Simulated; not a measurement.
# Run report: AlAs, geometry relaxation (part 3 of 3)

The same run, continued: AlAs (2 atoms in the cell); DFT, LDA, plane waves, PAW, no spin polarisation; cutoff 420 eV, 8×8×8 k-mesh, fixed occupations. The structure derives from an entry of the Crystallography Open Database. Some settings of this run were made unusual or wrong on purpose.

Geometry of the input (Å; fractional positions):
```
0.0000  2.2516  2.2516
2.2516  0.0000  2.2516
2.2516  2.2516  0.0000
Al 0.0000  0.0000  0.0000
As 0.7500  0.7500  0.7500
```

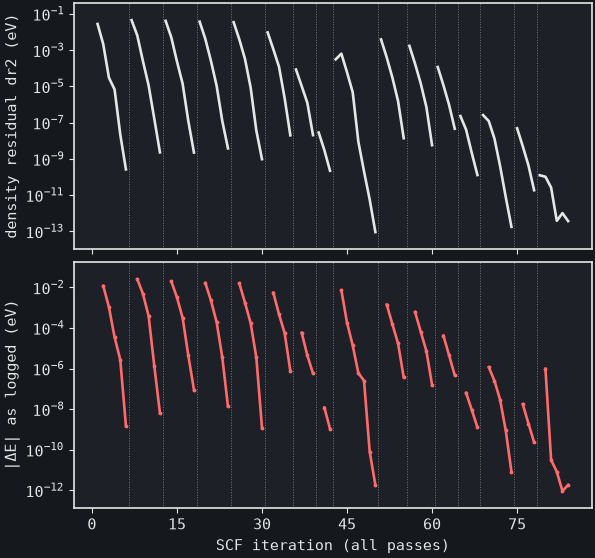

**Figure 1.** Convergence of the self-consistent field: density residual dr2 and size of the energy change against the SCF iteration. The dotted lines part the SCF passes of the relaxation: geometry steps, rejected trials and re-solves on a re-selected basis. The 16 passes take 3 to 8 iterations each, 84 in all.

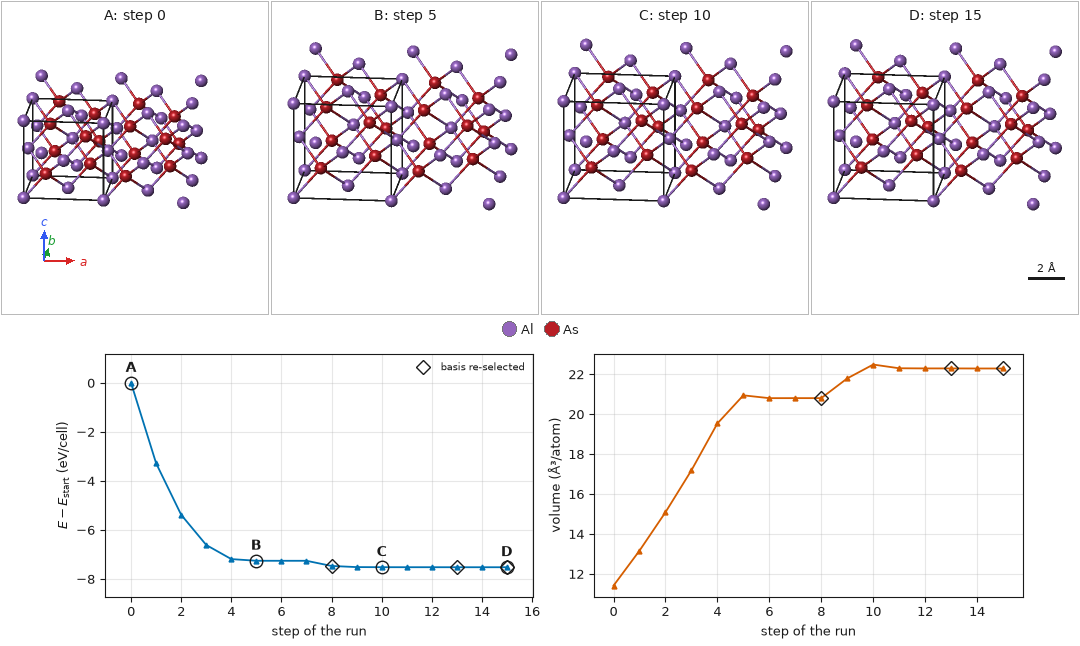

**Figure 2.** Frames of the relaxation (ball-and-stick view of the cell 4 times as large as that of the calculation, set on its symmetry axes, repeated 2 × 2 × 1, seen at an oblique angle) above the curves, on which the letters mark them (the first geometry is step 0 here and step 1 in the log).

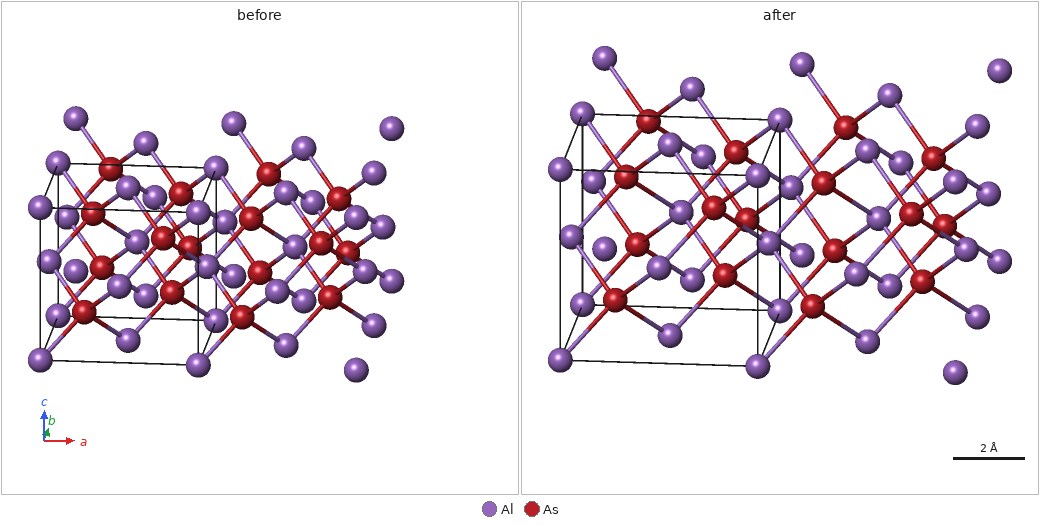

**Figure 3.** Before (left) and after (right) the relaxation, at one scale (ball-and-stick view of the cell 4 times as large as that of the calculation, set on its symmetry axes, repeated 2 × 2 × 1, seen at an oblique angle). The atoms keep their places relative to the cell (all moves are under 0.005 Å). The drawn cell changes as follows: a = b = c 4.503 → 5.629 Å (+25.0 %); the volume changes by +95.3 %. Among the contacts that change: Al1–As2 1.950 → 2.437 Å. The space group stays F-43m (No. 216). After 12 geometry steps the energy has fallen by 7.517 eV per cell of the calculation. All forces vanish by symmetry, so only the cell relaxes. The pressure goes from 191.98 to 0.00 GPa. 2 further SCFs at an unchanged geometry re-selected the plane-wave basis for the new cell. The energy change given includes the shifts at the re-selections in mid-walk, which come without any move. A last SCF at the same geometry on a re-selected plane-wave basis shifts the energy by next to nothing (0.0 meV per cell of the calculation). (Atoms are counted from 1 in the order of the input.)

```
basis re-selected at this cell: Δ(F+E_penalty+E_count) = -4.547e-12 eV, ΔP = -0.000 GPa vs the last step (what re-selecting the basis moved, of the pressure what is left beyond the Pulay correction that the steps carried, after the strain that the cell walked since its last selection, with what the two solves' SCF thresholds leave and, on support functions, any second-order correction that the steps lacked; it is no measure of the basis error at this ecutwfc). This SCF's stress stands 6.96e-5 GPa from its target on what of the cell is left free (relax.cell.stress_tol is 1.00e-2 GPa) and its largest allowed force component is 3.81e-17 eV/Å (relax.f_tol is 1.00e-3 eV/Å): within both
SCF converged after 6 iterations
Free energy (F): -5287.489962 eV
Harris-Foulkes:  -5287.489962 eV  (|F-HF|=9.09e-13)
Internal energy: -5287.489962 eV  (E = F + TS)
E sigma→0 (E₀):  -5287.489962 eV
Fermi energy:    6.306164 eV
--- Per-component energies (eV) ---
  E_band       = -269.466261
  E_kinetic    = 127.812610
  E_local      = -2109.427621  (includes V_loc(G=0)·N_el)
  E_nonlocal   = -654.075084
  E_hartree    = 1126.717349
  E_xc         = -118.630909
  E_vxc        = -109.351833  (∫ρ·V_xc dr)
  E_paw        = -2197.476212  (= ΣΔE_a)
  E_vpaw       = 222.140981  (= ΣTr[D̂ρ^β])
  E_aug_tail   = 0.000003  (compensation charges beyond the density's cutoff)
  E_ewald      = -1464.541046
  E_core_change = 2.130947  (= ΣΔE_core)
  E_smearing   = -0.000000  (= −TS)
  E_closure    = -0.000000  (closes the sum)
  Σ components = -5287.489962   (vs F -5287.489962, Δ=0.00e0)
--- Forces (eV/Å), atoms counted from 1 ---
  atom   1  Al     0.00000000     0.00000000     0.00000000
  atom   2  As     0.00000000    -0.00000000    -0.00000000
  max |Σ_I F_I| component: 7.19e-17 eV/Å
--- Stress (GPa, compression-positive) ---
        0.000070       0.000000       0.000000
        0.000000       0.000070       0.000000
        0.000000       0.000000       0.000070
  P = ⅓ Tr σ = 0.0001 GPa (0.001 kbar)
--- Band table (eV; the first three rows and the last of 29) ---
  k-point 0: bands = ["-28.2151", "-28.2151", "-28.2151", "-28.2035", "-28.2035", "-5.6978", "6.3062", "6.3062", "6.3062", "8.2878", "10.6026", "10.6026", "10.6026"]
  k-point 1: bands = ["-28.2150", "-28.2149", "-28.2149", "-28.2035", "-28.2035", "-5.5427", "4.8471", "6.1435", "6.1435", "9.0572", "10.8867", "10.8867", "10.9905"]
  k-point 2: bands = ["-28.2149", "-28.2145", "-28.2145", "-28.2034", "-28.2034", "-5.1118", "2.8633", "5.8231", "5.8231", "8.8725", "11.2230", "11.2230", "12.7303"]
  k-point 28: bands = ["-28.2147", "-28.2142", "-28.2130", "-28.2037", "-28.2029", "-3.6656", "1.1726", "3.0531", "3.4216", "10.5672", "11.9653", "11.9919", "12.3132"]
--- Relaxed structure (13 steps of the walk, 13 accepted, 3 SCFs on fresh bases) ---
  F+E_penalty+E_count = -5287.48996167 eV   max|allowed force component| = 3.806e-17 eV/Å   (the final SCF, on the basis selected at the relaxed cell)
  cell:  # Å, volume = 44.5917 Å³
    - [6.188431579926698e-34, 2.8145428852579237, 2.8145428852579237]
    - [2.8145428852579237, 6.482485278032128e-33, 2.8145428852579237]
    - [2.8145428852579237, 2.8145428852579237, 5.600945721548118e-33]
  atoms:
    - { symbol: Al, position: [9.998539731259905e-34, -1.3776322718554096e-33, -1.1670253252465267e-33] }
    - { symbol: As, position: [0.7499999999999999, 0.7499999999999999, 0.7499999999999999] }
```

Trajectory as extended XYZ (Å, eV, eV/Å), 16 frames, from step=1 to step=16
```
2
Lattice="0.0000 2.2516 2.2516 2.2516 0.0000 2.2516 2.2516 2.2516 0.0000" Properties=species:S:1:pos:R:3:forces:R:3 step=1 energy=-5279.97278 pressure_GPa=191.98
Al    0.0000    0.0000    0.0000    0.0000   0.0000   0.0000
As    3.3775    3.3775    3.3775    0.0000   0.0000   0.0000
2
Lattice="0.0000 2.3614 2.3614 2.3614 0.0000 2.3614 2.3614 2.3614 0.0000" Properties=species:S:1:pos:R:3:forces:R:3 step=2 energy=-5283.25174 pressure_GPa=114.80
Al    0.0000    0.0000    0.0000    0.0000   0.0000   0.0000
As    3.5421    3.5421    3.5421    0.0000   0.0000   0.0000
2
Lattice="0.0000 2.4712 2.4712 2.4712 0.0000 2.4712 2.4712 2.4712 0.0000" Properties=species:S:1:pos:R:3:forces:R:3 step=3 energy=-5285.35246 pressure_GPa=64.72
Al    0.0000    0.0000    0.0000    0.0000   0.0000   0.0000
As    3.7068    3.7068    3.7068    0.0000   0.0000   0.0000
2
Lattice="0.0000 2.5809 2.5809 2.5809 0.0000 2.5809 2.5809 2.5809 0.0000" Properties=species:S:1:pos:R:3:forces:R:3 step=4 energy=-5286.58256 pressure_GPa=31.91
Al    0.0000    0.0000    0.0000    0.0000   0.0000   0.0000
As    3.8714    3.8714    3.8714    0.0000   0.0000   0.0000
2
Lattice="0.0000 2.6935 2.6935 2.6935 0.0000 2.6935 2.6935 2.6935 0.0000" Properties=species:S:1:pos:R:3:forces:R:3 step=5 energy=-5287.15773 pressure_GPa=9.10
Al    0.0000    0.0000    0.0000    0.0000   0.0000   0.0000
As    4.0403    4.0403    4.0403    0.0000   0.0000   0.0000
2
Lattice="0.0000 2.7568 2.7568 2.7568 0.0000 2.7568 2.7568 2.7568 0.0000" Properties=species:S:1:pos:R:3:forces:R:3 step=6 energy=-5287.22605 pressure_GPa=-0.92
Al    0.0000    0.0000    0.0000    0.0000   0.0000   0.0000
As    4.1352    4.1352    4.1352    0.0000   0.0000   0.0000
2
Lattice="0.0000 2.7505 2.7505 2.7505 0.0000 2.7505 2.7505 2.7505 0.0000" Properties=species:S:1:pos:R:3:forces:R:3 step=7 energy=-5287.22694 pressure_GPa=0.01
Al    0.0000    0.0000    0.0000    0.0000   0.0000   0.0000
As    4.1258    4.1258    4.1258    0.0000   0.0000   0.0000
2
Lattice="0.0000 2.7506 2.7506 2.7506 0.0000 2.7506 2.7506 2.7506 0.0000" Properties=species:S:1:pos:R:3:forces:R:3 step=8 energy=-5287.22694 pressure_GPa=0.00
Al    0.0000    0.0000    0.0000    0.0000   0.0000   0.0000
As    4.1259    4.1259    4.1259    0.0000   0.0000   0.0000
2
Lattice="0.0000 2.7506 2.7506 2.7506 0.0000 2.7506 2.7506 2.7506 0.0000" Properties=species:S:1:pos:R:3:forces:R:3 step=9 energy=-5287.43735 pressure_GPa=6.03
Al    0.0000    0.0000    0.0000    0.0000   0.0000   0.0000
As    4.1259    4.1259    4.1259    0.0000   0.0000   0.0000
2
Lattice="0.0000 2.7934 2.7934 2.7934 0.0000 2.7934 2.7934 2.7934 0.0000" Properties=species:S:1:pos:R:3:forces:R:3 step=10 energy=-5287.48393 pressure_GPa=1.80
Al    0.0000    0.0000    0.0000    0.0000   0.0000   0.0000
As    4.1902    4.1902    4.1902    0.0000   0.0000   0.0000
2
Lattice="0.0000 2.8228 2.8228 2.8228 0.0000 2.8228 2.8228 2.8228 0.0000" Properties=species:S:1:pos:R:3:forces:R:3 step=11 energy=-5287.48802 pressure_GPa=-0.64
Al    0.0000    0.0000    0.0000    0.0000   0.0000   0.0000
As    4.2342    4.2342    4.2342    0.0000   0.0000   0.0000
2
Lattice="0.0000 2.8150 2.8150 2.8150 0.0000 2.8150 2.8150 2.8150 0.0000" Properties=species:S:1:pos:R:3:forces:R:3 step=12 energy=-5287.48898 pressure_GPa=-0.02
Al    0.0000    0.0000    0.0000    0.0000   0.0000   0.0000
As    4.2225    4.2225    4.2225    0.0000   0.0000   0.0000
2
Lattice="0.0000 2.8147 2.8147 2.8147 0.0000 2.8147 2.8147 2.8147 0.0000" Properties=species:S:1:pos:R:3:forces:R:3 step=13 energy=-5287.48899 pressure_GPa=0.00
Al    0.0000    0.0000    0.0000    0.0000   0.0000   0.0000
As    4.2221    4.2221    4.2221    0.0000   0.0000   0.0000
2
Lattice="0.0000 2.8147 2.8147 2.8147 0.0000 2.8147 2.8147 2.8147 0.0000" Properties=species:S:1:pos:R:3:forces:R:3 step=14 energy=-5287.48996 pressure_GPa=-0.01
Al    0.0000    0.0000    0.0000    0.0000   0.0000   0.0000
As    4.2221    4.2221    4.2221    0.0000   0.0000   0.0000
2
Lattice="0.0000 2.8145 2.8145 2.8145 0.0000 2.8145 2.8145 2.8145 0.0000" Properties=species:S:1:pos:R:3:forces:R:3 step=15 energy=-5287.48996 pressure_GPa=0.00
Al    0.0000    0.0000    0.0000    0.0000   0.0000   0.0000
As    4.2218    4.2218    4.2218    0.0000   0.0000   0.0000
2
Lattice="0.0000 2.8145 2.8145 2.8145 0.0000 2.8145 2.8145 2.8145 0.0000" Properties=species:S:1:pos:R:3:forces:R:3 step=16 energy=-5287.48996 pressure_GPa=0.00
Al    0.0000    0.0000    0.0000    0.0000   0.0000   0.0000
As    4.2218    4.2218    4.2218    0.0000   0.0000   0.0000
```
